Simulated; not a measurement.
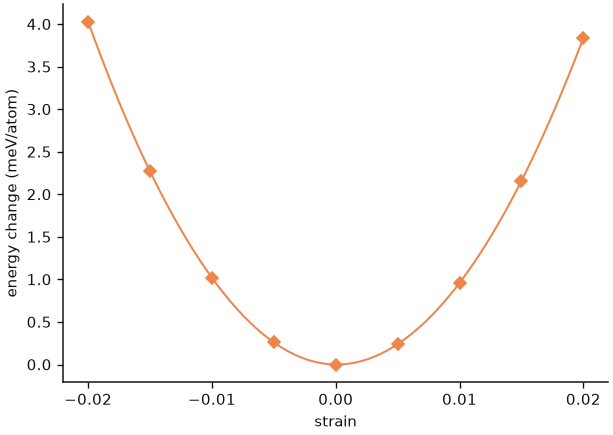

Plotted: energy change against strain.

How it was computed, with an electronic-structure code: homogeneous strain of a crystal along one Voigt pattern with engineering shear, fractional coordinates fixed, by plane-wave density functional theory with PAW datasets, free energies less that of the undisturbed cell, pressure positive in compression; scalar-relativistic. Level: PBE, no spin polarisation.

### For which of these solids was it computed?
A. SiNi, Pnma (No. 62), 12.2 Å³/atom, strain pattern [0, 1, 0, 0, 0, 0]
B. Cu, Fm-3m (No. 225), 11.8 Å³/atom, strain pattern [1, 1, 0, 0, 0, 0]
C. SiC, F-43m (No. 216), 10.3 Å³/atom, strain pattern [0, 0, 0, 0, 1, 0]

A, SiNi: energy change from 0.00 meV/atom to 4.03 meV/atom. The others give: Cu, energy change from −0.74 meV/atom to 15.26 meV/atom; SiC, energy change from 0.00 meV/atom to 32.56 meV/atom.

For Cu, limits of the calculation: reference crystal is not relaxed.

For SiC, limits of the calculation: reference crystal is not relaxed.

For SiNi, limits of the calculation: no spin polarisation, a magnetic state may lie lower.

Cost: 28 of the runs behind this (PBE single point) needed 2.1 to 81 s of wall time each (median 17 s), on 1 to 2 threads of various Arm Neoverse and Intel Xeon processors. The hosts were shared with other jobs. The program was a development build.
